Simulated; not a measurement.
# Band-structure calculation of Y₂SiO₅ (part 1 of 2)

System: Y₂SiO₅ (C2/c, 32 atoms in the cell).
Method: DFT LDA, scalar-relativistic, plane waves, PAW, no spin polarisation.

The structure derives from an entry of the Crystallography Open Database.

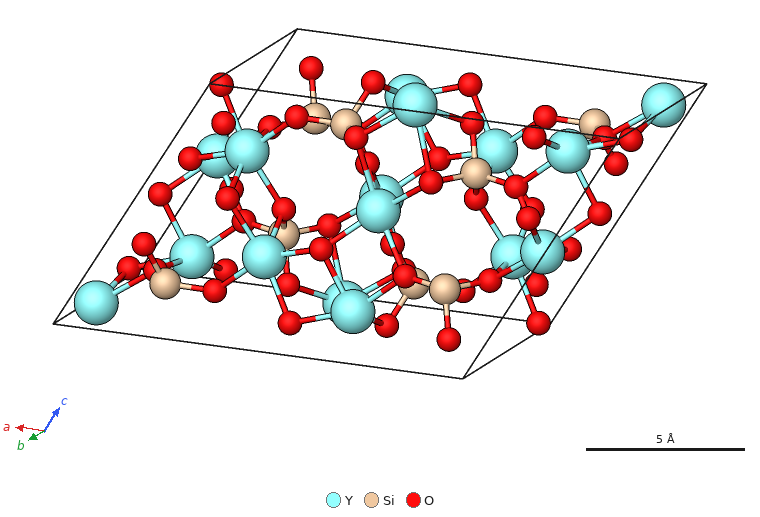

Fig. 1: The structure as given in the input (ball-and-stick view of the cell 2 times as large as that of the calculation, set on its symmetry axes, seen at an oblique angle). An atom can appear more than once, as a periodic image.

### Key numbers

```json
{"quantity": "outcome", "value": "converged"}
{"quantity": "space group (tolerance 0.01 Å)", "value": "C2/c (15)"}
{"quantity": "electrons treated", "value": "224"}
{"quantity": "free energy", "value": "−43565.4086 eV"}
{"quantity": "Fermi energy", "value": "9.616 eV"}
{"quantity": "gap on the k-point mesh", "value": "4.91 eV"}
{"quantity": "gap on the band path", "value": "4.91 eV"}
{"quantity": "pressure", "value": "−0.03 GPa"}
{"quantity": "largest force (length of the vector)", "value": "0.001 eV/Å"}
{"quantity": "hardware", "value": "8 threads of Intel Xeon @ 2.50GHz (Skylake/Cascade Lake), 160 GiB of memory available, shared host"}
{"quantity": "wall time", "value": "2 min (CPU time 13 min)"}
{"quantity": "peak memory", "value": "5.8 GiB"}
```

### The input
```yaml
crystal:
  lattice:
    - [7.1526580862, -3.3037113469, 0.0149075421]
    - [7.1526580862, 3.3037113469, 0.0149075421]
    - [-5.4858868888, 0.0, 8.6408409284]
  atoms:
    - { symbol: "Y", position: [0.7804814346, 0.2915247886, 0.9619496973] }
    - { symbol: "Y", position: [0.7084752114, 0.2195185654, 0.5380503027] }
    - { symbol: "Y", position: [0.2195185654, 0.7084752114, 0.0380503027] }
    - { symbol: "Y", position: [0.2915247886, 0.7804814346, 0.4619496973] }
    - { symbol: "Y", position: [0.2289289087, 0.4921557928, 0.6678820294] }
    - { symbol: "Y", position: [0.5078442072, 0.7710710913, 0.8321179706] }
    - { symbol: "Y", position: [0.7710710913, 0.5078442072, 0.3321179706] }
    - { symbol: "Y", position: [0.4921557928, 0.2289289087, 0.1678820294] }
    - { symbol: Si, position: [0.7268374405, 0.9097655031, 0.6895761363] }
    - { symbol: Si, position: [0.0902344969, 0.2731625595, 0.8104238637] }
    - { symbol: Si, position: [0.2731625595, 0.0902344969, 0.3104238637] }
    - { symbol: Si, position: [0.9097655031, 0.7268374405, 0.1895761363] }
    - { symbol: O, position: [0.590771862, 0.1755253061, 0.6838235036] }
    - { symbol: O, position: [0.8244746939, 0.409228138, 0.8161764964] }
    - { symbol: O, position: [0.409228138, 0.8244746939, 0.3161764964] }
    - { symbol: O, position: [0.1755253061, 0.590771862, 0.1838235036] }
    - { symbol: O, position: [0.9197855714, 0.9043497329, 0.8542189003] }
    - { symbol: O, position: [0.0956502671, 0.0802144286, 0.6457810997] }
    - { symbol: O, position: [0.0802144286, 0.0956502671, 0.1457810997] }
    - { symbol: O, position: [0.9043497329, 0.9197855714, 0.3542189003] }
    - { symbol: O, position: [0.5571774638, 0.8486138995, 0.6730501498] }
    - { symbol: O, position: [0.1513861005, 0.4428225362, 0.8269498502] }
    - { symbol: O, position: [0.4428225362, 0.1513861005, 0.3269498502] }
    - { symbol: O, position: [0.8486138995, 0.5571774638, 0.1730501498] }
    - { symbol: O, position: [0.8625592297, 0.7363721741, 0.5540862459] }
    - { symbol: O, position: [0.2636278259, 0.1374407703, 0.9459137541] }
    - { symbol: O, position: [0.1374407703, 0.2636278259, 0.4459137541] }
    - { symbol: O, position: [0.7363721741, 0.8625592297, 0.0540862459] }
    - { symbol: O, position: [0.4221442224, 0.6161072694, 0.8996212379] }
    - { symbol: O, position: [0.3838927306, 0.5778557776, 0.6003787621] }
    - { symbol: O, position: [0.5778557776, 0.3838927306, 0.1003787621] }
    - { symbol: O, position: [0.6161072694, 0.4221442224, 0.3996212379] }
basis:
  ecutwfc: 420
kpoints:
  mp_grid: { grid: [4, 4, 4] }
  band_path:
    path:
      - [[0.0, 0.0, 0.0], [-0.32463463, 0.32463463, 0.0]]
      - [[-0.67536537, -0.32463463, 0.0], [-0.5, -0.5, 0.0], [0.0, 0.0, 0.0], [-0.5, -0.5, 0.5], [-0.73109228, -0.26890772, 0.5]]
      - [[-0.26890772, 0.26890772, 0.5], [0.0, 0.0, 0.5], [0.0, 0.0, 0.0]]
      - [[-0.5, 0.0, 0.5], [0.0, 0.0, 0.0], [-0.5, 0.0, 0.0]]
    npoints: 10
hamiltonian:
  xc: lda
scf:
  occupations: { method: gaussian, width: 0.02 }
  n_extra_bands: 80
output:
  forces: true
  stress: true
  eigenvalues: true
  populations: true
  dos: { projected: true, de: 0.02, nscf_kmesh: { grid: [6, 6, 6] } }
  bader: false
  write_density: true
  write_potential: true
  elf: true
  volumetric_format: npy
```

Command:
```bash
dft run input.yaml --threads 8 --pin off --max-ram 22528MiB --backend cpu --events-out ev --progress --plain --runs-dir out
```

### What the program printed
```
scf.n_extra_bands = 80 over 112 filled bands (N_el = 224.0): the run solves 192 bands
Engine: dft, x86_64-unknown-linux-gnu
Pseudopotentials: kind: paw
Pseudopotential: Y, paw, valence charge 11, recommended cutoff 420 eV (normal), Y.paw
Pseudopotential: Si, paw, valence charge 4, recommended cutoff 420 eV (normal), Si.paw
Pseudopotential: O, paw, valence charge 6, recommended cutoff 420 eV (normal), O.paw
Functional definition: SPW92
  exchange = slater_x
  correlation = pw_c
Crystal: 32 atoms, lattice volume = 408.912 Å³
Basis set: ecut = 420 eV, 7973 PW (Γ)
Bands: 192, of which v1, the nominal top of the filled ones, is band 112 counted from 1 (111 counted from 0)
Symmetry: 4 space group operations
Space group: C2/c (ITA 15), of the structure as read, at distance tolerance 7.4e-5 Å
k-points: 24 of 64
Non-local potential: Y, projectors of the file, l = 0: 3, l = 1: 2, l = 2: 2, l = 3: 1
Non-local potential: Si, projectors of the file, l = 0: 2, l = 1: 2, l = 2: 2
Non-local potential: O, projectors of the file, l = 0: 2, l = 1: 2, l = 2: 1
PAW form: soft (Blöchl's): semilocal exchange-correlation on the pseudo side does not see the compensation charge
PAW frozen core: Y, regenerated for the run's functional, and the local potential with it (the file was generated under x = pbe(κ = 0.804, μ = 0.2195149727645171), c = pbe(β = 0.06672455060314922))
PAW frozen core: Si, regenerated for the run's functional, and the local potential with it (the file was generated under x = pbe(κ = 0.804, μ = 0.2195149727645171), c = pbe(β = 0.06672455060314922))
PAW frozen core: O, regenerated for the run's functional, and the local potential with it (the file was generated under x = pbe(κ = 0.804, μ = 0.2195149727645171), c = pbe(β = 0.06672455060314922))
PAW one-centre angular grid: Y, 590 points (default); XC on 64 Gauss nodes
PAW one-centre angular grid: Si, 110 points (default); XC on 64 Gauss nodes
PAW one-centre angular grid: O, 110 points (default); XC on 64 Gauss nodes
Initial density: superposition of atomic densities (neutral atoms: chi_scale 0, normalization atom), corrected by the library's trained network
Initial wavefunctions: pseudopotential atomic-orbital guess
Functional: x = slater, c = lda
SCF iter   1: F=—  HF=-43565.644676 eV  |F-HF|=—  |Δ(HF+E_count)|=         —  Δρ=1.54e-2  dr2=8.85e-1  ethr=1.77e-3  ⟨swp⟩=6.0  Hψ=21065  notcnv=0  defer=210
preconditioner: auto → Resta (q_TF=auto, 2.468 Å⁻¹)  ε∞=3.0  [insulator: Δε(μ)=4.738 eV  Ē_g=18.862 eV  σ=0.020 eV  W_gap=1.00  n_scr=100 (ndim 8)  ℏωp=26.5 eV  f_vac=0.044  D(μ)=0.00/eV (n_scr^D=0)  ε∞_Penn≈3.0]
SCF iter   2: F=—  HF=-43565.422444 eV  |F-HF|=—  |Δ(HF+E_count)|=   2.22e-1  Δρ=5.13e-3  dr2=4.32e-2  ethr=3.95e-4  ⟨swp⟩=3.0  Hψ=7220  notcnv=0  defer=1795
SCF iter   3: F=—  HF=-43565.411340 eV  |F-HF|=—  |Δ(HF+E_count)|=   1.11e-2  Δρ=2.13e-3  dr2=1.00e-2  ethr=1.93e-5  ⟨swp⟩=2.0  Hψ=4474  notcnv=0  defer=1795
SCF iter   4: F=—  HF=-43565.409731 eV  |F-HF|=—  |Δ(HF+E_count)|=   1.61e-3  Δρ=1.15e-3  dr2=4.54e-3  ethr=4.48e-6  ⟨swp⟩=2.0  Hψ=4349  notcnv=0  defer=1795
SCF iter   5: F=—  HF=-43565.408679 eV  |F-HF|=—  |Δ(HF+E_count)|=   1.05e-3  Δρ=1.45e-4  dr2=8.90e-5  ethr=2.02e-6  ⟨swp⟩=2.0  Hψ=4349  notcnv=0  defer=1795
SCF iter   6: F=—  HF=-43565.408649 eV  |F-HF|=—  |Δ(HF+E_count)|=   3.02e-5  Δρ=4.19e-5  dr2=6.64e-6  ethr=3.97e-8  ⟨swp⟩=2.5  Hψ=4658  notcnv=0  defer=1795
SCF iter   7: F=—  HF=-43565.408649 eV  |F-HF|=—  |Δ(HF+E_count)|=   7.30e-8  Δρ=2.08e-5  dr2=1.49e-6  ethr=2.97e-9  ⟨swp⟩=2.0  Hψ=4690  notcnv=0  defer=1795
SCF iter   8: F=—  HF=-43565.408648 eV  |F-HF|=—  |Δ(HF+E_count)|=   2.31e-7  Δρ=6.78e-6  dr2=1.53e-7  ethr=6.66e-10  ⟨swp⟩=2.0  Hψ=4696  notcnv=0  defer=1795
SCF iter   9: F=-43565.408649 eV  HF=-43565.408649 eV  |F-HF|=2.53e-9  |Δ(HF+E_count)|=   1.81e-8  Δρ=1.46e-6  dr2=8.99e-9  ethr=4.46e-11  ⟨swp⟩=15.0  Hψ=33498  notcnv=0
SCF 1 converged in 9 iterations: F = -43565.408649 eV  dr2 = 8.99e-9
  greatest PAW one-centre occupation: 0.993 electrons in one spin orbital (limit 2), on the Y atom at site 7 (counted from 0), in its partial waves of l = 0
```

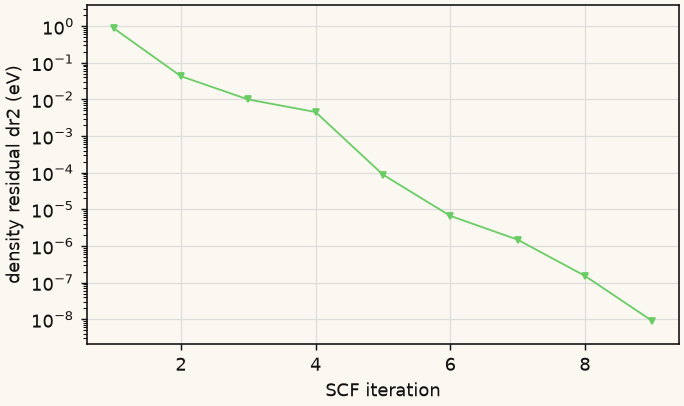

Fig. 2: Convergence of the self-consistent field: density residual dr2 against the SCF iteration. The residual falls at every step.

```
NSCF: frozen V_eff on 94 k-points
NSCF: frozen V_eff on 68 k-points
SCF converged after 9 iterations
Free energy (F): -43565.408649 eV
Harris-Foulkes:  -43565.408649 eV  (|F-HF|=2.53e-9)
Internal energy: -43565.408649 eV  (E = F + TS)
E sigma→0 (E₀):  -43565.408649 eV
Fermi energy:    9.616022 eV
--- Per-component energies (eV) ---
  E_band       = -884.916997
  E_kinetic    = 6173.278228
  E_local      = -12126.727885  (includes V_loc(G=0)·N_el)
  E_nonlocal   = 1530.687047
  E_hartree    = 4215.943299
  E_xc         = -3073.617658
  E_vxc        = -3681.765756  (∫ρ·V_xc dr)
  E_paw        = -26692.814563  (= ΣΔE_a)
  E_vpaw       = -1212.327779  (= ΣTr[D̂ρ^β])
  E_aug_tail   = 0.050983  (compensation charges beyond the density's cutoff)
  E_ewald      = -13597.120538
  E_core_change = 4.912439  (= ΣΔE_core)
  E_smearing   = -0.000000  (= −TS)
  E_closure    = -0.000000  (closes the sum)
  Σ components = -43565.408649   (vs F -43565.408649, Δ=0.00e0)
--- Forces (eV/Å), atoms counted from 1 ---
  atom   1  Y      0.00040967    -0.00058561     0.00024358
  atom   2  Y     -0.00040967    -0.00058561    -0.00024358
  atom   3  Y     -0.00040967     0.00058561    -0.00024358
  atom   4  Y      0.00040967     0.00058561     0.00024358
  atom   5  Y      0.00097457     0.00041686    -0.00089345
  atom   6  Y     -0.00097457     0.00041686     0.00089345
  atom   7  Y     -0.00097457    -0.00041686     0.00089345
  atom   8  Y      0.00097457    -0.00041686    -0.00089345
  atom   9  Si    -0.00015483     0.00050402    -0.00103446
  atom  10  Si     0.00015483     0.00050402     0.00103446
  atom  11  Si     0.00015483    -0.00050402     0.00103446
  atom  12  Si    -0.00015483    -0.00050402    -0.00103446
  atom  13  O     -0.00063096    -0.00118001     0.00022650
  atom  14  O      0.00063096    -0.00118001    -0.00022650
  atom  15  O      0.00063096     0.00118001    -0.00022650
  atom  16  O     -0.00063096     0.00118001     0.00022650
  atom  17  O      0.00025604     0.00069233    -0.00004578
  atom  18  O     -0.00025604     0.00069233     0.00004578
  atom  19  O     -0.00025604    -0.00069233     0.00004578
  atom  20  O      0.00025604    -0.00069233    -0.00004578
  atom  21  O      0.00032365     0.00024022    -0.00033587
  atom  22  O     -0.00032365     0.00024022     0.00033587
  atom  23  O     -0.00032365    -0.00024022     0.00033587
  atom  24  O      0.00032365    -0.00024022    -0.00033587
  atom  25  O      0.00005269     0.00047481     0.00034364
  atom  26  O     -0.00005269     0.00047481    -0.00034364
  atom  27  O     -0.00005269    -0.00047481    -0.00034364
  atom  28  O      0.00005269    -0.00047481     0.00034364
  atom  29  O      0.00030577    -0.00028319    -0.00005497
  atom  30  O     -0.00030577    -0.00028319     0.00005497
  atom  31  O     -0.00030577     0.00028319     0.00005497
  atom  32  O      0.00030577     0.00028319    -0.00005497
  max |Σ_I F_I| component: 2.17e-19 eV/Å
--- Stress (GPa, compression-positive) ---
       -0.030014      -0.000000      -0.004115
       -0.000000      -0.032828       0.000000
       -0.004115       0.000000      -0.028392
  P = ⅓ Tr σ = -0.0304 GPa (-0.304 kbar)
--- Band table (eV; the first three rows and the last of 24) ---
  k-point 0: bands = ["-32.1512", "-32.1379", "-32.1164", "-32.1120", "-31.9609", "-31.9491", "-31.9379", "-31.9171", "-13.3096", "-13.2125", "-13.1831", "-13.0169", "-12.9706", "-12.9621", "-12.8879", "-12.8005", "-12.7048", "-12.6874", "-12.6191", "-12.5964", "-12.5298", "-12.5017", "-12.3073", "-12.3038", "-12.1896", "-12.1868", "-12.1389", "-12.1095", "-12.1048", "-12.0879", "-12.0625", "-11.9965", "-10.8609", "-10.4818", "-10.2288", "-10.1940", "-9.1209", "-9.1052", "-8.9985", "-8.9621",
      "-8.8949", "-8.8650", "-8.7860", "-8.7428", "-8.7201", "-8.7096", "-8.6488", "-8.5703", "-7.1459", "-7.1217", "-7.0657", "-7.0430", "1.0894", "1.4393", "1.4772", "1.6178", "2.7471", "2.7583", "2.7724", "2.8814", "2.9828", "3.0241", "3.1164", "3.1385", "3.1772", "3.2907", "3.5867", "3.7207", "4.0500", "4.2304", "4.3214", "4.3572", "4.3734", "4.5597", "4.5632", "4.5898", "4.7219", "4.7588", "4.9283", "5.0238",
      "5.0246", "5.1191", "5.1269", "5.2474", "5.2907", "5.3753", "5.5511", "5.5566", "5.6048", "5.6133", "5.7680", "5.8386", "5.8794", "5.9433", "6.0001", "6.0211", "6.1015", "6.1568", "6.3038", "6.3316", "6.3335", "6.4649", "6.5706", "6.5743", "6.6430", "6.6608", "6.7114", "6.7122", "6.8507", "6.9106", "7.0361", "7.1529", "12.0714", "12.4185", "12.9064", "13.0823", "13.1860", "13.2023", "13.4401", "13.5408",
      "13.5524", "13.6700", "13.7198", "13.9651", "14.0811", "14.1158", "14.1481", "14.1653", "14.2505", "14.4331", "14.5537", "14.5715", "14.7921", "14.8418", "14.9165", "14.9693", "15.0697", "15.1765", "15.1926", "15.3034", "15.4987", "15.5676", "15.8438", "15.9203", "16.1291", "16.1824", "16.2418", "16.4703", "16.5537", "16.7883", "16.7896", "16.9439", "17.1545", "17.1572", "17.1813", "17.2010", "17.3927", "17.6358", "17.9186", "17.9281",
      "17.9783", "18.0914", "18.1285", "18.3385", "18.5142", "18.6914", "18.7453", "18.7678", "18.8971", "19.4076", "19.4754", "19.5519", "19.5591", "19.7196", "19.8879", "20.0820", "20.2939", "20.4579", "20.5392", "20.5523", "20.6046", "21.0310", "21.2093", "21.3500", "21.4698", "21.6623", "21.7896", "21.9077", "22.1460", "22.3183", "22.4248", "22.4606"]
```
